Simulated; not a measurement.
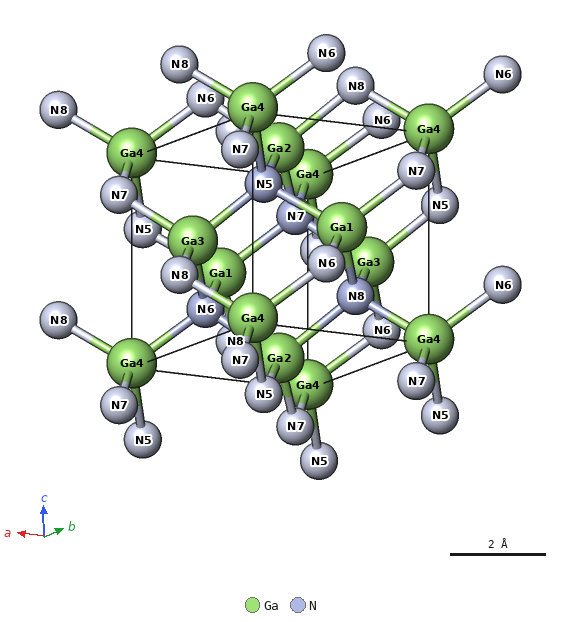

**Figure 1.** The input geometry of run A (ball-and-stick view of the cell of the calculation, set on other vectors, seen at an oblique angle; neighbours outside the cell are drawn fainter; atoms are numbered from 1 in the order of the input). An atom can appear more than once, as a periodic image.

**Mending a single-point calculation on GaN**

System: GaN (P1, 8 atoms in the cell).
Method of run A: DFT, LDA, plane waves, PAW.

The structure derives from a Materials Project entry. Text and figures count atoms from 1; the logs count them from 0 in places.

## The input, run A
```yaml
crystal:
  lattice:
    - [4.5507673433, 0.0014345211, 0.0353066178]
    - [-0.0014345211, -4.6021388875, 0.0918053315]
    - [-0.0353066178, 0.0918053315, -4.4629778977]
  atoms:
    - { symbol: Ga, position: [0.007094885, 0.5011698914, 0.4982578712] }
    - { symbol: Ga, position: [0.4677580168, -0.0014040831, 0.4832419164] }
    - { symbol: Ga, position: [0.5187825363, 0.4915677648, 0.009468531] }
    - { symbol: Ga, position: [0.0170959733, 0.017185786, 0.0112650132] }
    - { symbol: "N", position: [0.7351461615, 0.7412563267, 0.7552691229] }
    - { symbol: "N", position: [0.2355106587, 0.2555057738, 0.7430431651] }
    - { symbol: "N", position: [0.2533873642, 0.7431799375, 0.245182484] }
    - { symbol: "N", position: [0.7652244042, 0.2515386029, 0.2542718962] }
basis:
  ecutwfc: 420
kpoints:
  mp_grid: { grid: [6, 6, 6] }
hamiltonian:
  xc: lda
scf:
  occupations: { method: gaussian, width: 0.05 }
  max_iter: 100
output:
  forces: true
  eigenvalues: true
  stress: true
magnetization:
  spin_polarized: many
```

Launched with:
```bash
dft run input.yaml --threads 2 --pin off --max-ram 5120MiB --backend cpu --events-out ev --progress --plain --runs-dir out
```

Hardware: 2 threads of Arm Neoverse V1, 24 GiB of memory available, shared host.

## Output (run A)
```
Error: YAML parse error: error: line 29 column 19: invalid boolean (strict mode expects true/false)
  --> <input>:29:19
   |
27 |   stress: true
28 | magnetization:
29 |   spin_polarized: many
   |                   ^ invalid boolean (strict mode expects true/false)
```

What went wrong, and how is the input to be mended?

This input holds a deliberate fault: a value of the wrong type (`magnetization.spin_polarized`). The program refused the input: “YAML parse error: error: line 29 column 19: invalid boolean (strict mode expects true/false) --> <input>:29:19 | 27 | stress: true 28 | magnetization: 29 | spin_polarized: many | ^ invalid boolean (strict mode expects true/false)”

A run of the same system that converges differs from this input as follows (lines with − go, lines with + come):
```diff
-  max_iter: 100
-magnetization:
-  spin_polarized: many
```

## Output, shortened to warnings, some set-up lines, iterations and results (run B)
```
Basis set: ecut = 420 eV, 1831 PW (Γ)
Symmetry: 1 space group operations
k-points: 112 of 216 (time reversal used)
Initial density: superposition of atomic densities (neutral atoms: chi_scale 0, normalization atom), corrected by the library's trained network
[...]
SCF iter   1: F=—  HF=-16327.503037 eV  |F-HF|=—  |Δ(HF+E_count)|=         —  Δρ=1.32e-2  dr2=1.57e-1  ethr=1.77e-3  ⟨swp⟩=6.3  Hψ=18229  notcnv=0  defer=4
SCF iter   2: F=—  HF=-16327.459202 eV  |F-HF|=—  |Δ(HF+E_count)|=   4.38e-2  Δρ=3.57e-3  dr2=6.25e-3  ethr=2.18e-4  ⟨swp⟩=2.0  Hψ=7360  notcnv=0  defer=378
SCF iter   3: F=—  HF=-16327.457396 eV  |F-HF|=—  |Δ(HF+E_count)|=   1.81e-3  Δρ=1.63e-3  dr2=1.27e-3  ethr=8.68e-6  ⟨swp⟩=1.6  Hψ=4679  notcnv=0  defer=266
SCF iter   4: F=—  HF=-16327.456973 eV  |F-HF|=—  |Δ(HF+E_count)|=   4.23e-4  Δρ=2.74e-4  dr2=7.22e-5  ethr=1.76e-6  ⟨swp⟩=2.0  Hψ=5874  notcnv=0  defer=266
SCF iter   5: F=—  HF=-16327.456963 eV  |F-HF|=—  |Δ(HF+E_count)|=   1.02e-5  Δρ=1.08e-4  dr2=8.09e-6  ethr=1.00e-7  ⟨swp⟩=2.0  Hψ=6140  notcnv=0  defer=266
SCF iter   6: F=—  HF=-16327.456963 eV  |F-HF|=—  |Δ(HF+E_count)|=   5.59e-8  Δρ=2.11e-5  dr2=5.58e-7  ethr=1.12e-8  ⟨swp⟩=2.2  Hψ=6350  notcnv=0  defer=266
SCF iter   7: F=—  HF=-16327.456963 eV  |F-HF|=—  |Δ(HF+E_count)|=   4.63e-9  Δρ=1.65e-5  dr2=2.57e-7  ethr=1.39e-10  ⟨swp⟩=9.2  Hψ=20469  notcnv=0
SCF iter   8: F=-16327.456963 eV  HF=-16327.456963 eV  |F-HF|=9.77e-10  |Δ(HF+E_count)|=   7.28e-8  Δρ=2.05e-6  dr2=4.35e-9  ethr=1.39e-10  ⟨swp⟩=2.4  Hψ=17915  notcnv=0
SCF 1 converged in 8 iterations: F = -16327.456963 eV  dr2 = 4.35e-9
SCF converged after 8 iterations
Free energy (F): -16327.456963 eV
Harris-Foulkes:  -16327.456963 eV  (|F-HF|=9.77e-10)
Internal energy: -16327.456963 eV  (E = F + TS)
E sigma→0 (E₀):  -16327.456963 eV
Fermi energy:    9.790727 eV
--- Per-component energies (eV) ---
  E_band       = -74.691211
  E_kinetic    = 983.377960
  E_local      = -7907.296774  (includes V_loc(G=0)·N_el)
  E_nonlocal   = 1909.534813
  E_hartree    = 3618.627222
  E_xc         = -509.733483
  E_vxc        = -534.700946  (∫ρ·V_xc dr)
  E_paw        = -8139.441468  (= ΣΔE_a)
  E_vpaw       = -1762.860530  (= ΣTr[D̂ρ^β])
  E_aug_tail   = -0.000064  (compensation charges beyond the density's cutoff)
  E_ewald      = -6289.759265
  E_core_change = 7.234096  (= ΣΔE_core)
  E_smearing   = -0.000000  (= −TS)
  E_closure    = -0.000000  (closes the sum)
  Σ components = -16327.456963   (vs F -16327.456963, Δ=0.00e0)
--- Forces (eV/Å), atoms counted from 1 ---
  atom   1  Ga    -0.86737633    -1.08430803    -0.80644581
  atom   2  Ga     2.60122312    -0.42868719    -1.85937170
  atom   3  Ga    -0.37062608    -0.36490823     0.96813597
  atom   4  Ga    -1.21382336     1.52522073     1.31345453
  atom   5  N      0.82840656    -0.99755065     0.44499801
  atom   6  N      1.16471142     0.34332571    -0.63677006
  atom   7  N     -0.83294089     0.46529738     0.63013424
  atom   8  N     -1.30959648     0.54161733    -0.05413458
  max |Σ_I F_I| component: 2.20e-5 eV/Å
--- Stress (GPa, compression-positive) ---
       -8.963945      -0.480917      -3.116783
       -0.480917      -9.143034       6.421408
       -3.116783       6.421408      -5.257283
  P = ⅓ Tr σ = -7.7881 GPa (-77.881 kbar)
```

## The two runs side by side

| quantity | run A | run B |
| --- | --- | --- |
| outcome | refused | converged |
| free energy per atom (eV) | – | −2040.9321 |
| gap on the mesh (eV) | – | 1.16 |
| pressure (GPa) | – | −7.79 |
| volume per atom (Å³) | – | 11.68 |
| largest force (eV/Å) | – | 3.226 |
| SCF iterations | – | 8 |
| irreducible k-points | – | 112 |
| plane waves at Γ | – | 1831 |

Notes on run B: The cell is under a tension of 7.8 GPa at this level, so it is not at its equilibrium volume.
